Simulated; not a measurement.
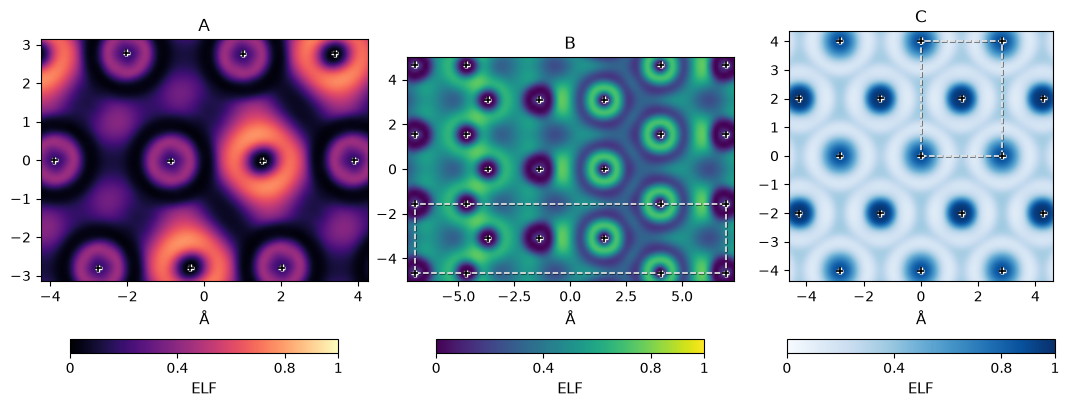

The electron localisation function of 3 systems, each on a plane through atoms (crosses mark nuclei in the plane).

Theory: DFT PBE, scalar-relativistic, plane waves, PAW.

System 1: FeCo, the (011) plane of the conventional cell. Space group Pm-3m; spin-polarised.

```cif
data_structure
_symmetry_space_group_name_H-M 'P 1'
_symmetry_Int_Tables_number 1
_cell_length_a 2.8449
_cell_length_b 2.8449
_cell_length_c 2.8449
_cell_angle_alpha 90.000
_cell_angle_beta 90.000
_cell_angle_gamma 90.000
_cell_volume 23.02
loop_
_atom_site_label
_atom_site_type_symbol
_atom_site_fract_x
_atom_site_fract_y
_atom_site_fract_z
_atom_site_occupancy
Fe1 Fe 0.50000 0.50000 0.50000 1
Co1 Co 0.00000 0.00000 0.00000 1
```

System 2: Mg$_{2}$C$_{3}$, the (111) plane of the conventional cell. Space group C2/m.

```
Mg C
1.0
     4.81633    0.00000   -0.01858
     0.00000    4.69450    0.00000
    -1.24193    0.00000    4.88595
Mg C
4 6
Cartesian
  1.2448 2.3473 0.9595
  3.6529 0.0000 0.9502
  -0.0785 0.0000 3.9172
  2.3296 2.3473 3.9079
  1.1336 0.0000 1.2745
  3.5417 2.3473 1.2653
  0.0327 2.3473 3.6021
  2.4408 0.0000 3.5928
  -0.6210 2.3473 2.4430
  1.7872 0.0000 2.4337
```

System 3: AlBW, the (100) plane of the conventional cell. Space group Cmcm; a structure from a database of computed crystals, not necessarily the ambient phase; computed pressure about 4 GPa in this cell.

```cif
data_structure
_symmetry_space_group_name_H-M 'P 1'
_symmetry_Int_Tables_number 1
_cell_length_a 3.2060
_cell_length_b 13.9174
_cell_length_c 3.1044
_cell_angle_alpha 90.000
_cell_angle_beta 90.000
_cell_angle_gamma 90.000
_cell_volume 138.52
loop_
_atom_site_label
_atom_site_type_symbol
_atom_site_fract_x
_atom_site_fract_y
_atom_site_fract_z
_atom_site_occupancy
Al1 Al 0.00000 0.30014 0.75000 1
Al2 Al 0.50000 0.80014 0.75000 1
Al3 Al 0.00000 0.69986 0.25000 1
Al4 Al 0.50000 0.19986 0.25000 1
B1 B 0.00000 0.46548 0.75000 1
B2 B 0.50000 0.96548 0.75000 1
B3 B 0.00000 0.53452 0.25000 1
B4 B 0.50000 0.03452 0.25000 1
W1 W 0.00000 0.90958 0.25000 1
W2 W 0.50000 0.40958 0.25000 1
W3 W 0.00000 0.09042 0.75000 1
W4 W 0.50000 0.59042 0.75000 1
```

Which map belongs to which system?

Panel A is system 2, Mg$_{2}$C$_{3}$: the plane holds Mg and C. Panel B is system 3, AlBW: the plane holds Al, B and W. B–B (1.83 Å): the ELF peaks at about 0.75 between the atoms. Panel C is system 1, FeCo: the plane holds Fe and Co. Fe–Co (2.46 Å): the ELF is about 0.25 at the midpoint (no localised pair shows between them).

Wall-clock times: PBE cell relaxation (2 atoms), 45 s; PBE single point (2 runs, 5 to 6 atoms), 39 to 90 s each. They ran on one thread of Arm Neoverse V1. Launch command: `dft run input.yaml --threads 1 --pin off --max-ram 2560MiB --backend cpu --events-out ev --progress --plain --runs-dir out`. Each time covers all that its run computed. The hosts were shared, so the times are rough. The program was a development build.
